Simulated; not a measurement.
## AlSi14C16: nudged elastic band (part 5 of 5)

Continued. System: AlSi14C16 (defect cell, 31 atoms in the cell). Method: DFT PBE, scalar-relativistic, plane waves, PAW, spin-polarised; cutoff 420 eV, 2×2×2 k-mesh, Gaussian smearing of 0.02 eV, collinear spins. The structure derives from a Materials Project entry. The run did not end well. It belongs to a series of runs on one base structure; here: climbing-image band for the jump of Al by 3.09 A.

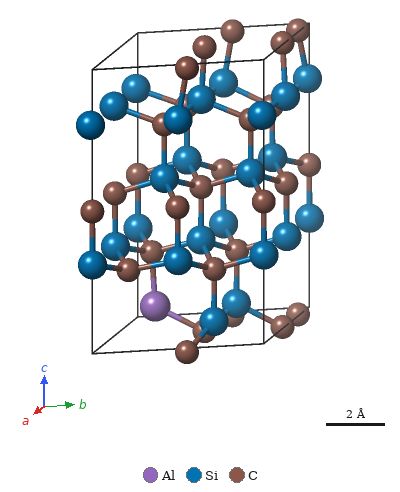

The structure as given in the input (ball-and-stick view of the cell of the calculation, seen slightly off an axis).

Input
```yaml
crystal:
  lattice:
    - [3.0941201811, -5.3591733586, 0.0]
    - [-6.1882403624, 1.0e-10, 0.0]
    - [0.0, 0.0, -10.1293391981]
  atoms:
    - { symbol: Al, position: [0.3471390707, 0.1942781414, 0.0759701432] }
    - { symbol: Si, position: [0.3363055257, 0.6644549869, 0.0680713422] }
    - { symbol: Si, position: [0.8281494612, 0.6644549869, 0.0680713422] }
    - { symbol: Si, position: [0.1666416243, 0.3326640768, 0.5626310814] }
    - { symbol: Si, position: [0.6660224525, 0.3326640768, 0.5626310814] }
    - { symbol: Si, position: [0.1657250455, 0.8314500909, 0.5539065752] }
    - { symbol: Si, position: [0.6679609582, 0.8359219163, 0.5644347128] }
    - { symbol: Si, position: [0.5011203652, 0.5022407303, 0.318785076] }
    - { symbol: Si, position: [1.0006491842, 0.5012983684, 0.3103671006] }
    - { symbol: Si, position: [0.5000525619, 1.0025497272, 0.3130982119] }
    - { symbol: Si, position: [1.0024971652, 1.0025497272, 0.3130982119] }
    - { symbol: Si, position: [0.5016662702, 0.5033325404, 0.813641725] }
    - { symbol: Si, position: [1.0001092836, 0.5002185672, 0.8064196875] }
    - { symbol: Si, position: [0.4862286985, 0.9913985082, 0.8054261487] }
    - { symbol: Si, position: [1.0051698097, 0.9913985082, 0.8054261487] }
    - { symbol: C, position: [0.3358304317, 0.1716608634, 0.2656272836] }
    - { symbol: C, position: [0.833688168, 0.1673763361, 0.2671385507], spin: -0.38 }
    - { symbol: C, position: [0.3353825267, 0.6682001163, 0.2530677375] }
    - { symbol: C, position: [0.8328175897, 0.6682001163, 0.2530677375] }
    - { symbol: C, position: [0.16680937, 0.3302559308, 0.7524650875] }
    - { symbol: C, position: [0.6634465608, 0.3302559308, 0.7524650875] }
    - { symbol: C, position: [0.1623966359, 0.8247932719, 0.7343558735] }
    - { symbol: C, position: [0.6681253943, 0.8362507886, 0.7525772171] }
    - { symbol: C, position: [-0.0022411164, -7.14287e-05, 0.5004043146] }
    - { symbol: C, position: [0.5021696876, -7.14287e-05, 0.5004043146] }
    - { symbol: C, position: [-0.0016788801, 0.4966422397, 0.4981098059] }
    - { symbol: C, position: [0.501845247, 0.5036904939, 0.5048451173] }
    - { symbol: C, position: [0.0545843436, -0.0507857162, 0.9827300967] }
    - { symbol: C, position: [0.3946299402, -0.0507857162, 0.9827300967] }
    - { symbol: C, position: [0.0304807469, 0.5609614939, 0.9899468146] }
    - { symbol: C, position: [0.5129425442, 0.5258850884, 0.9979384626] }
basis:
  ecutwfc: 420
  xc_grid: 2
kpoints:
  mp_grid: { grid: [2, 2, 2], shift: [0.0, 0.0, 0.0] }
hamiltonian:
  xc: pbe
scf:
  occupations: { method: gaussian, width: 0.02 }
output:
  forces: true
magnetization:
  spin_polarized: true
neb:
  images: 5
  f_tol: 0.05
  max_iterations: 70
  order_check: false
  final_atoms:
    - { symbol: Al, position: [-0.152860971, 0.1942780579, 0.0759701021] }
    - { symbol: Si, position: [0.3281493658, 0.6644549777, 0.0680713587] }
    - { symbol: Si, position: [0.8363056119, 0.6644549777, 0.0680713587] }
    - { symbol: Si, position: [0.1660224357, 0.3326640423, 0.5626310696] }
    - { symbol: Si, position: [0.6666416066, 0.3326640423, 0.5626310696] }
    - { symbol: Si, position: [0.167960914, 0.8359218281, 0.5644346894] }
    - { symbol: Si, position: [0.6657250385, 0.831450077, 0.5539066028] }
    - { symbol: Si, position: [0.5006491081, 0.5012982162, 0.310367106] }
    - { symbol: Si, position: [1.001120311, 0.5022406219, 0.3187850813] }
    - { symbol: Si, position: [0.5024971457, 1.0025496449, 0.3130982212] }
    - { symbol: Si, position: [1.0000524992, 1.0025496449, 0.3130982212] }
    - { symbol: Si, position: [0.5001093672, 0.5002187345, 0.8064196476] }
    - { symbol: Si, position: [1.0016663066, 0.5033326131, 0.8136417659] }
    - { symbol: Si, position: [0.5051697858, 0.9913986207, 0.8054261101] }
    - { symbol: Si, position: [0.9862288348, 0.9913986207, 0.8054261101] }
    - { symbol: C, position: [0.3336881067, 0.1673762134, 0.2671385756] }
    - { symbol: C, position: [0.8358303819, 0.1716607638, 0.2656272638] }
    - { symbol: C, position: [0.3328175552, 0.66820003, 0.2530677804] }
    - { symbol: C, position: [0.8353824748, 0.66820003, 0.2530677804] }
    - { symbol: C, position: [0.1634466287, 0.3302560434, 0.7524650624] }
    - { symbol: C, position: [0.6668094147, 0.3302560434, 0.7524650624] }
    - { symbol: C, position: [0.1681254108, 0.8362508216, 0.7525771673] }
    - { symbol: C, position: [0.6623967244, 0.8247934488, 0.7343559352] }
    - { symbol: C, position: [0.0021696554, -7.148e-05, 0.5004043033] }
    - { symbol: C, position: [0.4977588646, -7.148e-05, 0.5004043033] }
    - { symbol: C, position: [0.0018452082, 0.5036904163, 0.5048451037] }
    - { symbol: C, position: [0.4983211151, 0.4966422301, 0.498109793] }
    - { symbol: C, position: [-0.1053694988, -0.0507855724, 0.9827301263] }
    - { symbol: C, position: [0.5545839264, -0.0507855724, 0.9827301263] }
    - { symbol: C, position: [0.0129425065, 0.525885013, 0.9979384888] }
    - { symbol: C, position: [0.5304808321, 0.5609616642, 0.9899468006] }
```

Command:
```bash
dft run input.yaml --threads 4 --pin off --max-ram 8192MiB --backend cpu --events-out ev --progress --plain --runs-dir out
```

Outcome

| quantity | value |
| --- | --- |
| outcome | not converged |
| highest image above the start (band not converged) | 2.340 eV |
| highest image above the end | 2.340 eV |
| hardware | 4 threads of AMD EPYC (Zen 5), 16 GiB of memory available, shared host |
| wall time | 15 min (CPU time 36 min) |
| peak memory | 3.3 GiB |

The run did not converge: “NEB band stopped at iteration 29: every band force meets `neb.f_tol`, and the climbing image, 2.34 eV above the higher end point, is dissociated in a way that neither end point is, and its saddle order is undetermined (no order was read). Sites 0 and 28 (counted from 0) are 1.8 times as far apart as at the end point where they are nearer, so the climb may have torn a bond …” Its last values aren't those of a finished run. Notes on the run: a screening estimate came out negative during mixing; starting moments were lost or changed.
